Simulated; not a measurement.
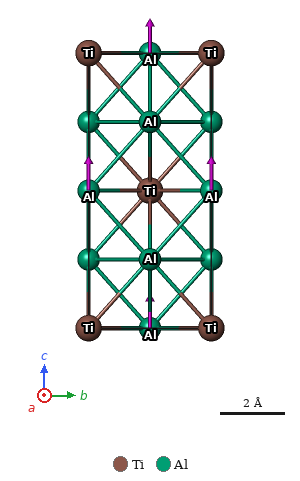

Crystalline TiAl₃ (I4/mmm): Al2 (one in each cell of 4 atoms) is moved along Cartesian [0 0 1], all else fixed. The picture shows the reference cell. The purple arrows give the direction of positive displacement. Style: ball-and-stick. Shown: the conventional cell (2 times the calculation's cell), along the a axis. Lengths and directions refer to the drawn axes.

These are results of DFT PBE, scalar-relativistic, plane waves, PAW, not measurements. (plane-wave cutoff 420 eV; k-point mesh 18 × 18 × 18; occupations gaussian; smearing width 0.15 eV; no spin polarisation). Energies (free energies at the smearing named) are counted from the relaxed crystal.

```
Ti Al
1.0
    -1.92267    1.92267    4.31140
     1.92267   -1.92267    4.31140
     1.92267    1.92267   -4.31140
Ti Al
1 3
Cartesian
  0.0000 0.0000 0.0000
  0.0000 0.0000 4.3114
  0.0000 1.9227 2.1557
  1.9227 0.0000 2.1557
```

What energies does the calculation give (the displacement: −0.1000, −0.0750, −0.0500, −0.0250, 0.0000, 0.0250, 0.0500, 0.0750, 0.0875, 0.1000 Å)?

Answer.
```csv
displacement (Å),ΔE (meV/cell)
−0.1000,19.4
−0.0750,10.9
−0.0500,4.8
−0.0250,1.2
0.0000,0.0
0.0250,1.2
0.0500,4.8
0.0750,10.9
0.0875,14.8
0.1000,19.4
```

Points that are alike by symmetry were computed once.

The lowest computed point lies at the displacement 0.00 Å (0.0 meV/cell). At the ends of the scan the energy is 19.4 meV/cell (−0.10 Å) and 19.4 meV/cell (0.10 Å). The curvature at zero is about 3.9 eV/Å². The well is symmetric. The distortion takes the space group from I4/mmm to I4mm.

The computed profile (hollow markers are points alike by symmetry):

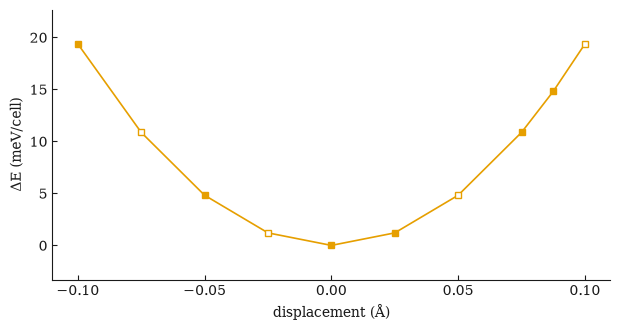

Cost: 6 of the runs behind this (PBE single point; inputs of 4 atoms) took 57 s to 1.7 min of wall time each (median 95 s), on one thread of Intel Xeon at 2.5 GHz (Skylake/Cascade Lake). Launch command: `dft run input.yaml --threads 1 --pin off --max-ram 2560MiB --backend cpu --events-out ev --progress --plain --runs-dir out`. The hosts were shared with other jobs. The program was a development build.
